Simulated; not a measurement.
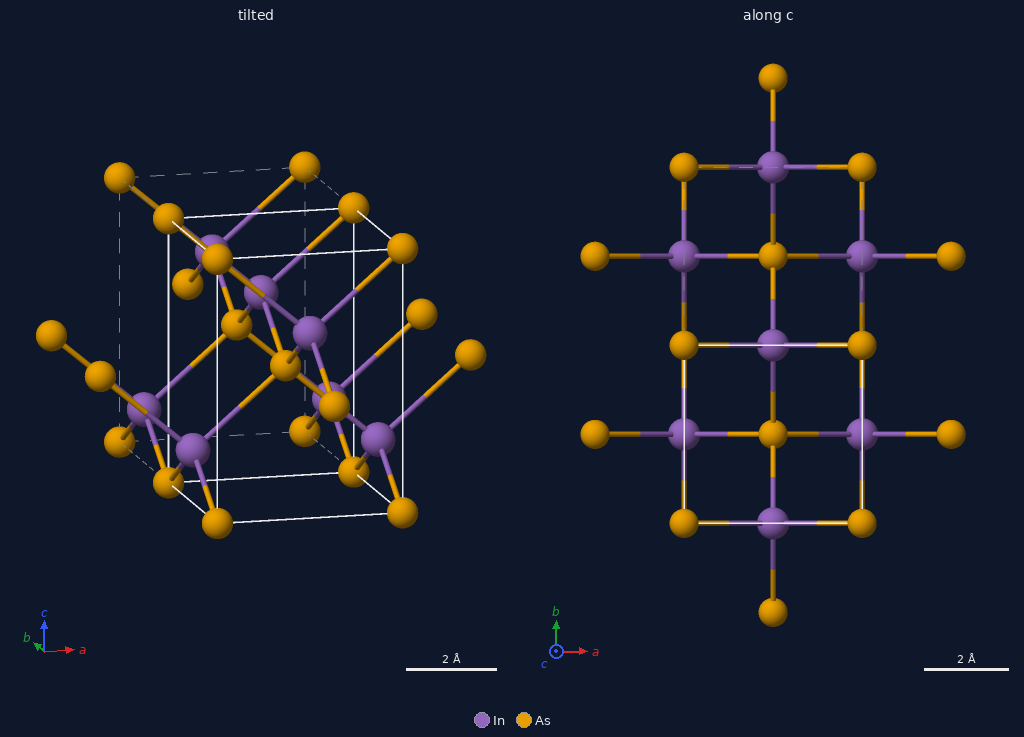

The image is a ball-and-stick drawing of a crystal, viewed slightly off an axis and along the c axis. The picture spans 1×2×1 cells, one conventional unit cell being drawn with solid lines. A few atoms beyond the faces are included.

Describe the arrangement of the atoms.

- The stoichiometry is InAs.
- Space group Imm2 (No. 44), lattice body-centred orthorhombic.
- Content of the cell: 2 In, 2 As (Z = 2).
- Each In atom has four As in a distorted tetrahedral arrangement at about 2.5 to 2.8 Å around it. Each As atom has four In in a distorted tetrahedral arrangement at about 2.5 to 2.8 Å around it.
- The bonds build a three-dimensional framework.

Source of the structure: a structure as deposited in the Crystallography Open Database. The cell was then strained or its atoms displaced on purpose. It went into a calculation with the program.

At this level of theory the run's own cell isn't at rest (force components up to 2.2 eV/Å), so its distances can differ from those at equilibrium, the more so the softer the solid.

Timing: the r2SCAN single point behind this (2 atoms in its input) took 75 s of wall time on one thread of Intel Xeon at 2.5 GHz (Skylake/Cascade Lake), with a peak memory of 0.63 GiB. The host was shared with other jobs. The program was a development build.
